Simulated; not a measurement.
```cif
data_structure
_symmetry_space_group_name_H-M 'P 1'
_symmetry_Int_Tables_number 1
_cell_length_a 3.7957
_cell_length_b 3.7957
_cell_length_c 3.7957
_cell_angle_alpha 90.000
_cell_angle_beta 90.000
_cell_angle_gamma 90.000
_cell_volume 54.69
loop_
_atom_site_label
_atom_site_type_symbol
_atom_site_fract_x
_atom_site_fract_y
_atom_site_fract_z
_atom_site_occupancy
Rh1 Rh 0.00000 0.00000 0.00000 1
Rh2 Rh 0.50000 0.50000 0.00000 1
Rh3 Rh 0.50000 0.00000 0.50000 1
Rh4 Rh 0.00000 0.50000 0.50000 1
```

Space group Fm-3m; computed pressure about 12 GPa in this cell.

These are results of Kohn-Sham DFT of a periodic cell, RPBE, NC, not measurements.

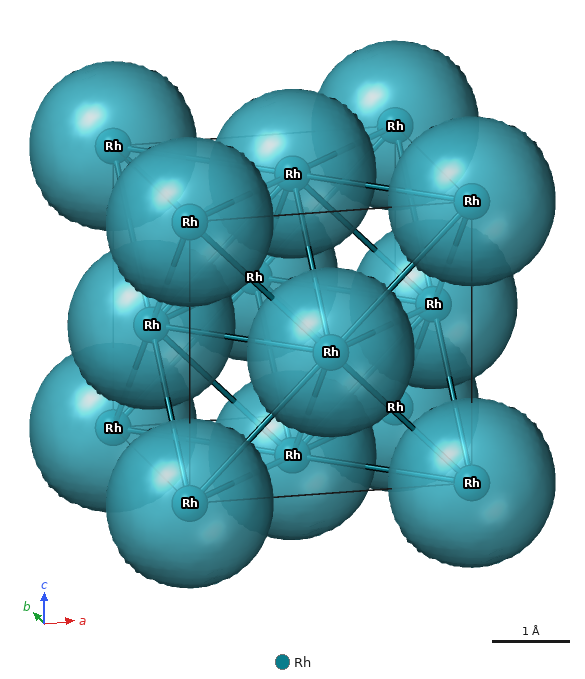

Rh. Isosurface of the valence charge density (pseudo) at 0.5 e/Å³ (cyan), seen slightly off an axis. Sticks mark near contacts.

> How is the density connected at this value?

At this value the density breaks into separate islands; it holds about 85 % of the electrons treated as valence (semicore included). It bridges none of the near contacts. It is pinched off along the shortest Rh–Rh (2.68 Å) contacts. On the grid the lowest density along these lines, outside the cores, is 0.39 e/Å³ (Rh–Rh, 2.68 Å).

The RPBE band structure behind this took 9 s on one thread of Arm Neoverse V1, with a peak memory of 0.29 GiB. Command: `dft run input.yaml --threads 1 --pin off --max-ram 2560MiB --backend cpu --events-out ev --progress --plain --runs-dir out`. The host was shared with other jobs. The program was a development build.
